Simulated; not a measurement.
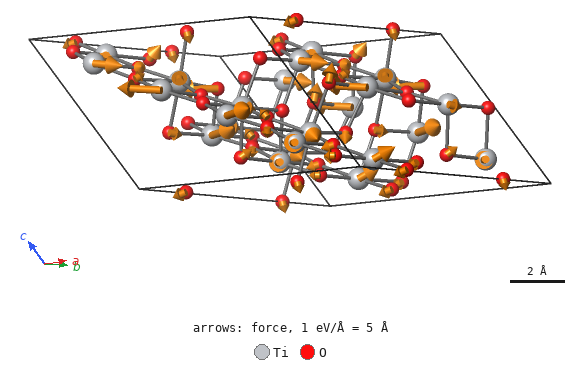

Starting geometry of a defect cell of composition Ti$_{9}$O$_{20}$ (cell charge −1) with the computed forces as orange arrows. The picture is a ball-and-stick view of the conventional cell (2 times the calculation's cell), seen from a free direction. Lengths and directions refer to the drawn axes.

All numbers below come from an electronic-structure code, DFT PBE, scalar-relativistic, plane waves, PAW. Set-up: plane-wave cutoff 420 eV; k-point mesh 2 × 2 × 2; occupations gaussian; smearing width 0.02 eV; mesh shifted by (0.5, 0.5, 0.5); collinear spin; atoms relaxed in a fixed cell; force threshold 0.03 eV/Å; at most 40 steps.

Is this structure relaxed? If not, where do the atoms go?

Answer. It isn't relaxed: the largest force vector, on a Ti atom, is 0.37 eV/Å. The final displacements follow the starting forces only in part (cosine between the two patterns 0.43). The energy falls by 62.5 meV per cell of the calculation in 6 accepted moves (7 points after the start). The largest force component goes from 0.33 to 0.028 eV/Å. 1 step only repeated the SCF at the same geometry. The atom that moves furthest is an O atom (0.13 Å along [−2 −1 3]). Largest moves by element: O 0.13 Å, Ti 0.06 Å. The lattice vectors keep their values. Some distances before and after: O–Ti 2.117 → 2.072 Å, O–Ti 2.021 → 1.978 Å, O–Ti 1.941 → 1.901 Å, O–Ti 1.934 → 1.973 Å. Bond angles that change, for instance: O–Ti–O 85.0° → 92.9°, O–Ti–O 87.7° → 93.2°, O–Ti–O 95.6° → 91.2°.

Limits of the set-up: the k-point mesh may be coarse for a cell with partly filled bands; the periodic images lie only 7.7 Å apart, so the values are limited by the cell's size; the cell is charged, on a uniform background, and energies carry no finite-size correction.

Run time: the PBE relaxation behind this (29 atoms in its input) took 45 s (wall time) on 8 threads of Intel Xeon 6975P-C (Granite Rapids), with a peak memory of 2.1 GiB. The command was `dft run input.yaml --threads 8 --pin off --max-ram 16384MiB --backend cpu --events-out ev --progress --plain --runs-dir out`. The host was shared with other jobs. The program was a development build.
